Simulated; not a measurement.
LaGaO₃

The calculation's input:

```
crystal:
  lattice:
    - [3.8605649758, 0.0, 0.0]
    - [0.0, 3.8605649758, 0.0]
    - [0.0, 0.0, 3.8605649758]
  atoms:
    - { symbol: La, position: [0.5, 0.5, 0.5] }
    - { symbol: Ga, position: [0.0, 0.0, 0.0] }
    - { symbol: O, position: [0.5, 0.0, 0.0] }
    - { symbol: O, position: [0.0, 0.0, 0.5] }
    - { symbol: O, position: [0.0, 0.5, 0.0] }
hamiltonian:
  xc: pbe
  pseudopotentials: { kind: paw }
kpoints:
  mp_grid: { grid: [7, 7, 7] }
scf:
  occupations: { method: fermi_dirac, width: 0.05 }
output:
  forces: true
  stress: true
  eigenvalues: true
  write_density: true
  write_potential: true
  elf: true
  volumetric_format: npy
```

Command:

```sh
dft run input.yaml --threads 2 --pin off --max-ram 5120MiB --backend cpu --events-out ev --progress --plain --runs-dir out
```

Below, planes, directions and counts refer to the conventional cell (a = 3.86 Å, b = 3.86 Å, c = 3.86 Å, α = 90.00°, β = 90.00°, γ = 90.00°).

Space group Pm-3m; a cell that goes back to a database of computed crystals (as listed there, or changed since), not necessarily the ambient phase; computed pressure about 8 GPa in this cell.

Computed with Kohn-Sham DFT of a periodic cell, PBE, built-in PAW.

The density is the valence pseudo-density of a PAW calculation; it isn't the true density close to the nuclei.

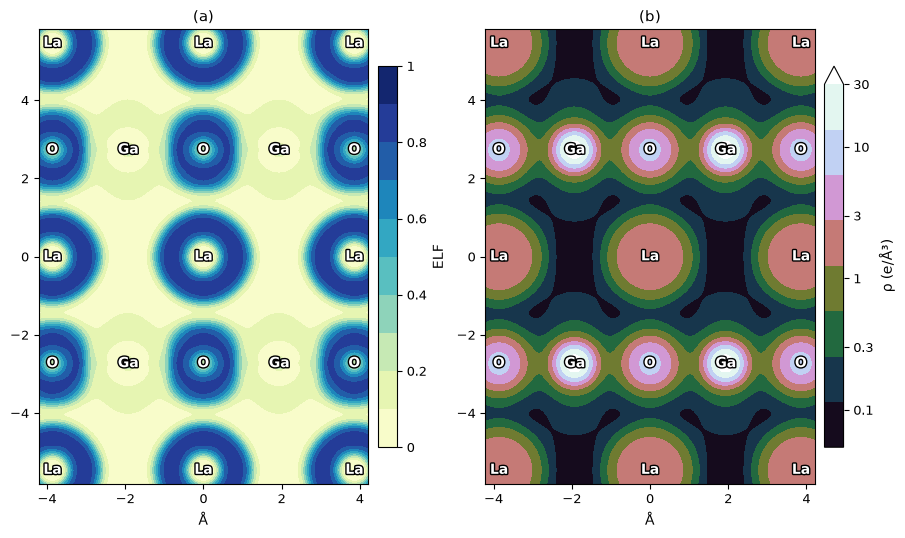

Figure 1. (a) electron localisation function; (b) valence pseudo-density on the (011) plane of the conventional cell.

**What does the map show?**

- The section cuts through La, Ga and O sites.
- Ga–O (1.93 Å): ρ is about 0.69 e/Å³ halfway; the ELF peaks at about 0.80 in the valence shell of O, 0.6 Å from its nucleus, and is about 0.30 at the midpoint.
- La–O (2.73 Å): the density is about 0.23 e/Å³ at the midpoint; the ELF is about 0.15 at the midpoint: a largely ionic contact.
- Between the atoms the lowest density in this plane is 0.05 e/Å³.
- The features right at La lie inside the PAW spheres, where the map follows smoothed inner orbitals and isn't to be read closely.

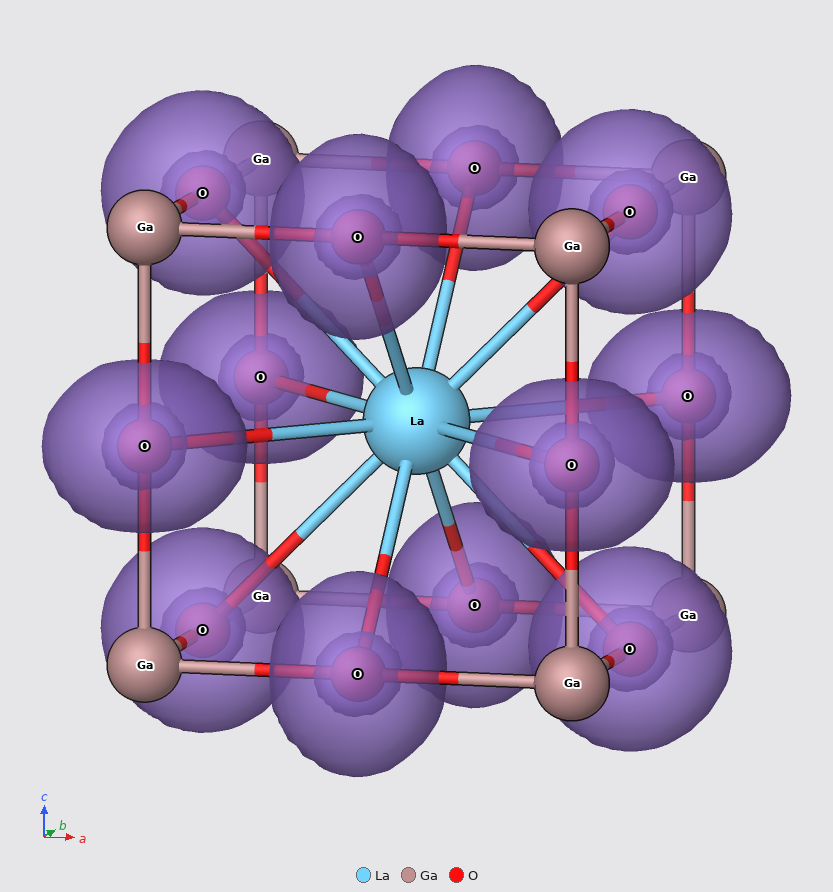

Figure 2. Isosurface of the electron localisation function at 0.7 (purple), seen slightly off an axis. Only the valence region is drawn (cores and ρ < 0.01 e/Å³ removed). Sticks mark near contacts.

**Describe the localisation domains.**

The surface consists of three regions wrapped around O (the valence shell of each), counted in one cell of 5 atoms. Any copies at cell faces, edges or corners count once.

**Does the calculation make it a metal, or give it a gap?**

It is gapped, with a Kohn–Sham gap of 3.5 eV at the computed k-points (the band edges may lie off the mesh, which would make the gap smaller).

The PBE single point behind this (5 atoms in its input) took 1.7 s (wall time) on 2 threads of Arm Neoverse V1, with a peak memory of 0.36 GiB. The host was shared, and the program was a development build.
